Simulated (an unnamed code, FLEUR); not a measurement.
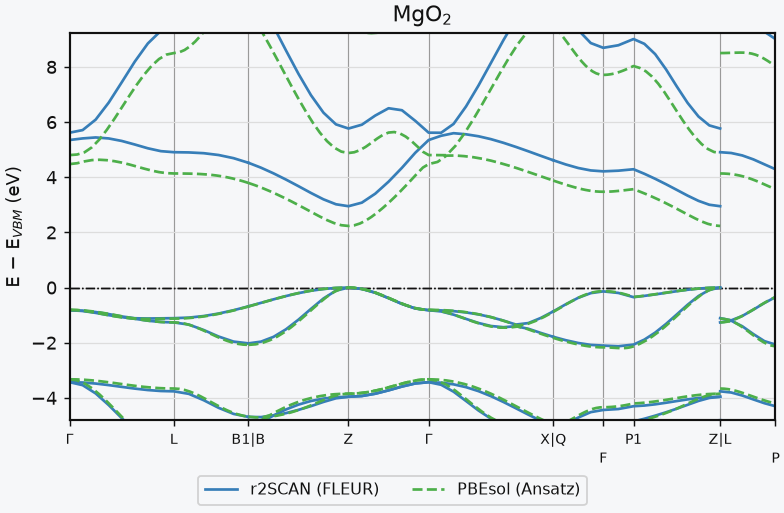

Band structures of MgO₂, space group R-3m (No. 166), 3 atoms in the primitive cell (a = 3.210 Å, c = 10.482 Å (hexagonal axes)), by two methods on the same cell. Each is counted from its own valence-band top.

Q: How do the methods compare?

A: r2SCAN (FLEUR) gives a gap of 2.95 eV along the path and PBEsol (unnamed code) gives a gap of 2.23 eV along the path.

Settings. r2SCAN (FLEUR): all-electron, no spin polarisation, no spin-orbit coupling, 10×10×10 k mesh, Fermi-Dirac smearing of 0.05 eV (FLEUR MaX-R8.1 (later development tree)). PBEsol (unnamed code): unnamed-code PAW, no spin polarisation, no spin-orbit coupling, 10×10×10 k mesh, 420 eV cutoff, Fermi-Dirac smearing of 0.05 eV (unnamed code).

In reduced coordinates of the cell that was run, L is (0.5, 0, 0), B1 is (0.5, 0.214, −0.214), B is (0.786, 0.5, 0.214), Z is (0.5, 0.5, 0.5), X is (0.357, 0, −0.357), Q is (0.643, 0.357, 0), F is (0.5, 0.5, 0), P1 is (0.643, 0.643, 0.214) and P is (0.786, 0.357, 0.357). Bands are joined in order of energy. The two runs differ in program as well. LDA, GGA and most meta-GGA functionals understate gaps. The cell comes from a database of computed structures, and whether it is the stable form of this composition wasn't checked. PBEsol (unnamed code): the PAW data sets were made with another functional. r2SCAN (FLEUR): the meta-GGA is that of a development version, with a GGA for the radial functions and cores and without core tails.

Wall times with 3 atoms in the input: PBEsol band structure in the unnamed code, 4.5 s on one thread of Intel Xeon at 2.3 GHz. Time covers all that its run computed. The hosts were shared, and the unnamed code was a development build.
